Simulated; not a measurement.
# Run report: Bi$_{2}$S$_{3}$, band-structure calculation (part 2 of 2)

Continued. System: Bi$_{2}$S$_{3}$ (Pnma, 20 atoms in the cell). Method: DFT PBE, spin-orbit coupling, plane waves, PAW; cutoff 420 eV, 4×8×4 k-mesh, Gaussian smearing of 0.02 eV. The structure derives from an entry of the Crystallography Open Database.

Geometry of the input (Å; fractional positions):
```
11.8383  0.0000  0.0000
0.0000  4.0192  0.0000
0.0000  0.0000  11.1904
Bi 0.4791  0.2500  0.3269
Bi 0.0209  0.7500  0.8269
Bi 0.9791  0.2500  0.1731
Bi 0.5209  0.7500  0.6731
Bi 0.3457  0.7500  0.0324
Bi 0.1543  0.2500  0.5324
Bi 0.8457  0.7500  0.4676
Bi 0.6543  0.2500  0.9676
S  0.2900  0.2500  0.1902
S  0.2100  0.7500  0.6902
S  0.7900  0.2500  0.3098
S  0.7100  0.7500  0.8098
S  0.5468  0.7500  0.1299
S  0.9532  0.2500  0.6299
S  0.0468  0.7500  0.3701
S  0.4532  0.2500  0.8701
S  0.3776  0.7500  0.4460
S  0.1224  0.2500  0.9460
S  0.8776  0.7500  0.0540
S  0.6224  0.2500  0.5540
```

Output, continued:
```
  k-point 0: bands = ["-17.0820", "-17.0820", "-17.0820", "-17.0820", "-17.0793", "-17.0793", "-17.0793", "-17.0793", "-17.0625", "-17.0625", "-17.0624", "-17.0624", "-17.0623", "-17.0623", "-17.0620", "-17.0620", "-17.0597", "-17.0597", "-17.0593", "-17.0593", "-17.0593", "-17.0593", "-17.0591", "-17.0591", "-17.0415", "-17.0415", "-17.0414", "-17.0414", "-17.0413", "-17.0413", "-17.0412", "-17.0412", "-14.1082", "-14.1082", "-14.1082", "-14.1082", "-14.1066", "-14.1066", "-14.1065", "-14.1065",
      "-14.0906", "-14.0906", "-14.0905", "-14.0905", "-14.0886", "-14.0886", "-14.0885", "-14.0885", "-14.0864", "-14.0864", "-14.0861", "-14.0861", "-14.0841", "-14.0841", "-14.0837", "-14.0837", "-14.0702", "-14.0702", "-14.0698", "-14.0698", "-14.0692", "-14.0692", "-14.0679", "-14.0679", "-14.0619", "-14.0619", "-14.0614", "-14.0614", "-14.0612", "-14.0612", "-14.0600", "-14.0600", "-14.0521", "-14.0521", "-14.0516", "-14.0516", "-14.0479", "-14.0479", "-14.0471", "-14.0471",
      "-6.8252", "-6.8252", "-6.5418", "-6.5418", "-6.0804", "-6.0804", "-5.9651", "-5.9651", "-5.9365", "-5.9365", "-5.6395", "-5.6395", "-5.1123", "-5.1123", "-4.7421", "-4.7421", "-4.7222", "-4.7222", "-4.5768", "-4.5768", "-4.4842", "-4.4842", "-4.4031", "-4.4031", "-2.5516", "-2.5516", "-2.3541", "-2.3541", "-2.3435", "-2.3435", "-1.8854", "-1.8854", "-1.8476", "-1.8476", "-1.8436", "-1.8436", "-0.8465", "-0.8465", "-0.3165", "-0.3165",
      "2.6463", "2.6463", "2.9255", "2.9255", "3.2272", "3.2272", "3.3718", "3.3718", "3.8308", "3.8308", "3.8548", "3.8548", "3.9074", "3.9074", "4.1587", "4.1587", "4.2070", "4.2070", "4.4058", "4.4058", "4.4606", "4.4606", "4.6398", "4.6398", "4.7441", "4.7441", "4.8044", "4.8044", "4.8570", "4.8570", "4.8819", "4.8819", "5.0132", "5.0132", "5.1577", "5.1577", "5.3289", "5.3289", "5.4402", "5.4402",
      "5.5253", "5.5253", "5.8336", "5.8336", "5.8920", "5.8920", "5.9803", "5.9803", "6.0545", "6.0545", "6.1089", "6.1089", "6.1281", "6.1281", "6.1469", "6.1469", "6.1598", "6.1598", "6.2207", "6.2207", "6.3440", "6.3440", "6.4181", "6.4181", "6.6767", "6.6767", "6.6960", "6.6960", "6.7148", "6.7148", "6.7579", "6.7579", "7.9711", "7.9711", "8.0547", "8.0547", "8.3669", "8.3669", "8.5922", "8.5922",
      "8.7252", "8.7252", "8.9021", "8.9021", "9.3752", "9.3752", "9.6052", "9.6052", "9.8097", "9.8097", "9.9927", "9.9927", "10.0263", "10.0263", "10.2340", "10.2340", "10.2725", "10.2725", "10.3022", "10.3022", "10.3683", "10.3683", "10.6978", "10.6978", "10.8799", "10.8799", "11.0144", "11.0144", "11.0957", "11.0957", "11.3289", "11.3289"]
  k-point 1: bands = ["-17.0820", "-17.0820", "-17.0820", "-17.0820", "-17.0793", "-17.0793", "-17.0793", "-17.0793", "-17.0627", "-17.0627", "-17.0626", "-17.0626", "-17.0621", "-17.0621", "-17.0618", "-17.0618", "-17.0600", "-17.0600", "-17.0596", "-17.0596", "-17.0591", "-17.0591", "-17.0589", "-17.0589", "-17.0415", "-17.0415", "-17.0414", "-17.0414", "-17.0413", "-17.0413", "-17.0412", "-17.0412", "-14.1082", "-14.1082", "-14.1082", "-14.1082", "-14.1066", "-14.1066", "-14.1065", "-14.1065",
      "-14.0905", "-14.0905", "-14.0904", "-14.0904", "-14.0887", "-14.0887", "-14.0886", "-14.0886", "-14.0865", "-14.0865", "-14.0863", "-14.0863", "-14.0840", "-14.0840", "-14.0837", "-14.0837", "-14.0703", "-14.0703", "-14.0700", "-14.0700", "-14.0686", "-14.0686", "-14.0676", "-14.0676", "-14.0630", "-14.0630", "-14.0622", "-14.0622", "-14.0602", "-14.0602", "-14.0596", "-14.0596", "-14.0518", "-14.0518", "-14.0514", "-14.0514", "-14.0480", "-14.0480", "-14.0474", "-14.0474",
      "-6.7757", "-6.7757", "-6.5380", "-6.5380", "-6.2472", "-6.2472", "-6.1630", "-6.1630", "-5.5683", "-5.5683", "-5.5607", "-5.5607", "-5.2019", "-5.2019", "-4.7948", "-4.7948", "-4.6392", "-4.6392", "-4.6331", "-4.6331", "-4.4640", "-4.4640", "-4.4313", "-4.4313", "-2.6231", "-2.6231", "-2.3777", "-2.3777", "-2.3249", "-2.3249", "-2.2700", "-2.2700", "-1.6687", "-1.6687", "-1.3887", "-1.3887", "-0.9092", "-0.9092", "-0.4349", "-0.4349",
      "2.7134", "2.7134", "2.9102", "2.9102", "3.1186", "3.1186", "3.1655", "3.1655", "3.8108", "3.8108", "3.8636", "3.8636", "4.1263", "4.1263", "4.2347", "4.2347", "4.2953", "4.2953", "4.4108", "4.4108", "4.4353", "4.4353", "4.5932", "4.5932", "4.6353", "4.6353", "4.7942", "4.7942", "4.8853", "4.8853", "5.0037", "5.0037", "5.1379", "5.1379", "5.1803", "5.1803", "5.3285", "5.3285", "5.5620", "5.5620",
      "5.5683", "5.5683", "5.7493", "5.7493", "5.9061", "5.9061", "5.9492", "5.9492", "5.9892", "5.9892", "6.0184", "6.0184", "6.0716", "6.0716", "6.0911", "6.0911", "6.1370", "6.1370", "6.1405", "6.1405", "6.4133", "6.4133", "6.4259", "6.4259", "6.5016", "6.5016", "6.6161", "6.6161", "6.7266", "6.7266", "6.8795", "6.8795", "7.8425", "7.8425", "8.2445", "8.2445", "8.3608", "8.3608", "8.6356", "8.6356",
      "8.7457", "8.7457", "8.9784", "8.9784", "9.4913", "9.4913", "9.6176", "9.6176", "9.7172", "9.7172", "9.8961", "9.8961", "10.0579", "10.0579", "10.1192", "10.1192", "10.2285", "10.2285", "10.3743", "10.3743", "10.5139", "10.5139", "10.6108", "10.6108", "10.7679", "10.7679", "11.0045", "11.0045", "11.2632", "11.2632", "11.4106", "11.4106"]
  k-point 2: bands = ["-17.0820", "-17.0820", "-17.0820", "-17.0820", "-17.0793", "-17.0793", "-17.0793", "-17.0793", "-17.0627", "-17.0627", "-17.0627", "-17.0627", "-17.0617", "-17.0617", "-17.0617", "-17.0617", "-17.0600", "-17.0600", "-17.0600", "-17.0600", "-17.0589", "-17.0589", "-17.0589", "-17.0589", "-17.0414", "-17.0414", "-17.0414", "-17.0414", "-17.0412", "-17.0412", "-17.0412", "-17.0412", "-14.1082", "-14.1082", "-14.1082", "-14.1082", "-14.1065", "-14.1065", "-14.1065", "-14.1065",
      "-14.0903", "-14.0903", "-14.0903", "-14.0903", "-14.0887", "-14.0887", "-14.0887", "-14.0887", "-14.0865", "-14.0865", "-14.0865", "-14.0865", "-14.0838", "-14.0838", "-14.0838", "-14.0838", "-14.0703", "-14.0703", "-14.0703", "-14.0703", "-14.0677", "-14.0677", "-14.0677", "-14.0677", "-14.0633", "-14.0633", "-14.0633", "-14.0633", "-14.0596", "-14.0596", "-14.0596", "-14.0596", "-14.0513", "-14.0513", "-14.0513", "-14.0513", "-14.0479", "-14.0479", "-14.0479", "-14.0479",
      "-6.6413", "-6.6413", "-6.6413", "-6.6413", "-6.2875", "-6.2875", "-6.2875", "-6.2875", "-5.4176", "-5.4176", "-5.4176", "-5.4176", "-5.1135", "-5.1135", "-5.1135", "-5.1135", "-4.5351", "-4.5351", "-4.5351", "-4.5351", "-4.5071", "-4.5071", "-4.5071", "-4.5071", "-2.5898", "-2.5898", "-2.5898", "-2.5898", "-2.3187", "-2.3187", "-2.3187", "-2.3187", "-1.3485", "-1.3485", "-1.3485", "-1.3485", "-0.7464", "-0.7464", "-0.7464", "-0.7464",
      "2.8884", "2.8884", "2.8884", "2.8884", "2.9702", "2.9702", "2.9702", "2.9702", "3.8417", "3.8417", "3.8417", "3.8417", "4.2182", "4.2182", "4.2182", "4.2182", "4.3768", "4.3768", "4.3768", "4.3768", "4.5524", "4.5524", "4.5524", "4.5524", "4.7262", "4.7262", "4.7262", "4.7262", "5.0292", "5.0292", "5.0292", "5.0292", "5.2000", "5.2000", "5.2000", "5.2000", "5.4535", "5.4535", "5.4535", "5.4535",
      "5.6061", "5.6061", "5.6061", "5.6061", "5.8201", "5.8201", "5.8201", "5.8201", "6.0413", "6.0413", "6.0413", "6.0413", "6.0951", "6.0951", "6.0951", "6.0951", "6.1582", "6.1582", "6.1582", "6.1582", "6.2937", "6.2937", "6.2937", "6.2937", "6.5846", "6.5846", "6.5846", "6.5846", "6.7573", "6.7573", "6.7573", "6.7573", "8.0037", "8.0037", "8.0037", "8.0037", "8.5771", "8.5771", "8.5771", "8.5771",
      "8.9601", "8.9601", "8.9601", "8.9601", "9.5129", "9.5129", "9.5129", "9.5129", "9.8861", "9.8861", "9.8861", "9.8861", "10.0224", "10.0224", "10.0224", "10.0224", "10.2434", "10.2434", "10.2434", "10.2434", "10.5583", "10.5583", "10.5583", "10.5583", "10.8722", "10.8722", "10.8722", "10.8722", "11.4231", "11.4231", "11.4231", "11.4231"]
  k-point 44: bands = ["-17.0789", "-17.0789", "-17.0789", "-17.0789", "-17.0788", "-17.0788", "-17.0788", "-17.0788", "-17.0596", "-17.0596", "-17.0596", "-17.0596", "-17.0595", "-17.0595", "-17.0595", "-17.0595", "-17.0581", "-17.0581", "-17.0581", "-17.0581", "-17.0580", "-17.0580", "-17.0580", "-17.0580", "-17.0403", "-17.0403", "-17.0403", "-17.0403", "-17.0402", "-17.0402", "-17.0402", "-17.0402", "-14.1054", "-14.1054", "-14.1054", "-14.1054", "-14.1054", "-14.1054", "-14.1054", "-14.1054",
      "-14.0921", "-14.0921", "-14.0921", "-14.0921", "-14.0916", "-14.0916", "-14.0916", "-14.0916", "-14.0856", "-14.0856", "-14.0856", "-14.0856", "-14.0846", "-14.0846", "-14.0846", "-14.0846", "-14.0659", "-14.0659", "-14.0659", "-14.0659", "-14.0656", "-14.0656", "-14.0656", "-14.0656", "-14.0562", "-14.0562", "-14.0562", "-14.0562", "-14.0557", "-14.0557", "-14.0557", "-14.0557", "-14.0478", "-14.0478", "-14.0478", "-14.0478", "-14.0474", "-14.0474", "-14.0474", "-14.0474",
      "-5.1190", "-5.1190", "-5.1190", "-5.1190", "-5.1183", "-5.1183", "-5.1183", "-5.1183", "-4.9206", "-4.9206", "-4.9206", "-4.9206", "-4.9110", "-4.9110", "-4.9110", "-4.9110", "-4.4356", "-4.4356", "-4.4356", "-4.4356", "-4.4189", "-4.4189", "-4.4189", "-4.4189", "-2.6903", "-2.6903", "-2.6903", "-2.6903", "-2.6833", "-2.6833", "-2.6833", "-2.6833", "-2.4869", "-2.4869", "-2.4869", "-2.4869", "-2.4862", "-2.4862", "-2.4862", "-2.4862",
      "2.3371", "2.3371", "2.3371", "2.3371", "2.3484", "2.3484", "2.3484", "2.3484", "2.9497", "2.9497", "2.9497", "2.9497", "3.0487", "3.0487", "3.0487", "3.0487", "3.7293", "3.7293", "3.7293", "3.7293", "3.7610", "3.7610", "3.7610", "3.7610", "4.2213", "4.2213", "4.2213", "4.2213", "4.3114", "4.3114", "4.3114", "4.3114", "4.6693", "4.6693", "4.6693", "4.6693", "4.6694", "4.6694", "4.6694", "4.6694",
      "5.1724", "5.1724", "5.1724", "5.1724", "5.2143", "5.2143", "5.2143", "5.2143", "5.7257", "5.7257", "5.7257", "5.7257", "5.7283", "5.7283", "5.7283", "5.7283", "6.0277", "6.0277", "6.0277", "6.0277", "6.0744", "6.0744", "6.0744", "6.0744", "6.2535", "6.2535", "6.2535", "6.2535", "6.2662", "6.2662", "6.2662", "6.2662", "8.7237", "8.7237", "8.7237", "8.7237", "8.8735", "8.8735", "8.8735", "8.8735",
      "9.7192", "9.7192", "9.7192", "9.7192", "9.7455", "9.7455", "9.7455", "9.7455", "10.0887", "10.0887", "10.0887", "10.0887", "10.3354", "10.3354", "10.3354", "10.3354", "11.0591", "11.0591", "11.0591", "11.0591", "11.1477", "11.1477", "11.1477", "11.1477", "11.4596", "11.4596", "11.4596", "11.4596", "11.7094", "11.7094", "11.7094", "11.7094"]
--- Löwdin populations: 20 sites ---
  site symbol       q [e]
     0     Bi     14.2161
     1     Bi     14.2161
     2     Bi     14.2161
     3     Bi     14.2161
     4     Bi     14.2189
     5     Bi     14.2189
     6     Bi     14.2189
     7     Bi     14.2189
     8      S      6.4165
     9      S      6.4165
    10      S      6.4165
    11      S      6.4165
    12      S      6.4710
    13      S      6.4710
    14      S      6.4710
    15      S      6.4710
    16      S      6.4781
    17      S      6.4781
    18      S      6.4781
    19      S      6.4781
  spilling = 0.004151 (of n_electrons = 192.000000)
```

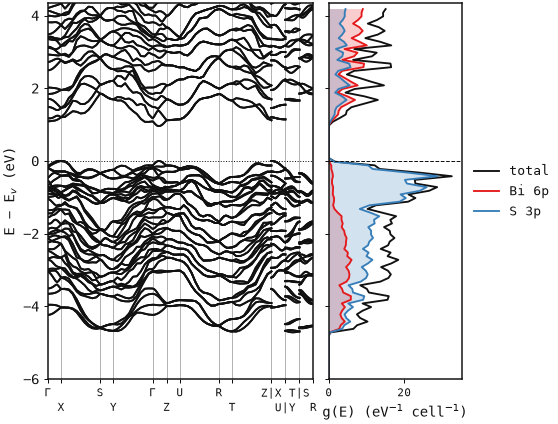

Figure 1. Band structure along Γ–X–S–Y–Γ–Z–U–R–T–Z|X–U|Y–T|S–R and density of states (projected on Löwdin-orthogonalised atomic shells), with energies from the valence-band top. There is a gap of 0.96 eV on this path, direct, at between Γ and Z.

Summary:

```json
{"quantity": "outcome", "value": "converged"}
{"quantity": "space group (tolerance 0.01 Å)", "value": "Pnma (62)"}
{"quantity": "electrons treated", "value": "192"}
{"quantity": "free energy", "value": "−110337.0825 eV"}
{"quantity": "Fermi energy", "value": "7.361 eV"}
{"quantity": "gap on the k-point mesh", "value": "0.96 eV"}
{"quantity": "gap on the band path", "value": "0.96 eV"}
{"quantity": "net moment of the cell", "value": "0.00 μB"}
{"quantity": "integrated absolute moment", "value": "0.00 μB"}
{"quantity": "pressure", "value": "0.44 GPa"}
{"quantity": "largest force (length of the vector)", "value": "0.059 eV/Å"}
{"quantity": "wall time", "value": "24 min (CPU time 3.1 h)"}
{"quantity": "peak memory", "value": "18 GiB"}
```
